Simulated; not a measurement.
Take the following structure.

Space group F-43m (No. 216). a = 6.112 Å, b = 6.112 Å, c = 6.112 Å, α = 90.00°, β = 90.00°, γ = 90.00°
```json
{"atom": "In", "site": "4a", "symmetry": "-43m", "x": "0.0000", "y": "0.0000", "z": "0.0000"}
{"atom": "As", "site": "4c", "symmetry": "-43m", "x": "0.2500", "y": "0.7500", "z": "0.7500"}
```

Question: Summarise the structure in words.

Answer: It has the composition InAs. Space group: F-43m (No. 216). Lattice: face-centred cubic. This arrangement goes by the name zinc blende (sphalerite type). One cell contains 4 In, 4 As, 8 atoms in all. Each In atom has four As in a tetrahedral arrangement at 2.65 Å around it. Each As atom has four In in a tetrahedral arrangement at 2.65 Å around it. The bonds build a three-dimensional framework.

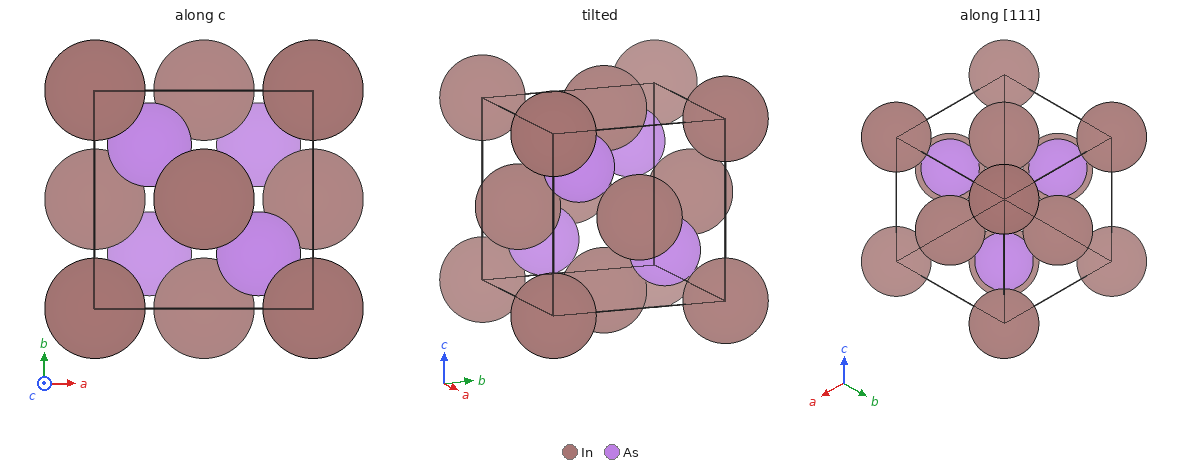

View along the c axis, slightly off an axis and along [111], drawn as a space-filling model. The wireframe shows the conventional unit cell. Colours: indium brown, arsenic purple.

The structure was taken from a structure based on an entry of the Crystallography Open Database. The final geometry of a relaxation with the program, DFT PBE+D3(BJ), scalar-relativistic, plane waves, PAW is shown.

Cost: a run of the PBE+D3(BJ) cell relaxation behind this (2 atoms in its input) took 4.5 s of wall time on 8 threads of Intel Xeon 6975P-C (Granite Rapids), with a peak memory of 0.56 GiB. Command: `dft run input.yaml --threads 8 --pin off --max-ram 20480MiB --backend cpu --events-out ev --progress --plain --runs-dir out`. The host was shared, so the time is rough. The program was a development build.
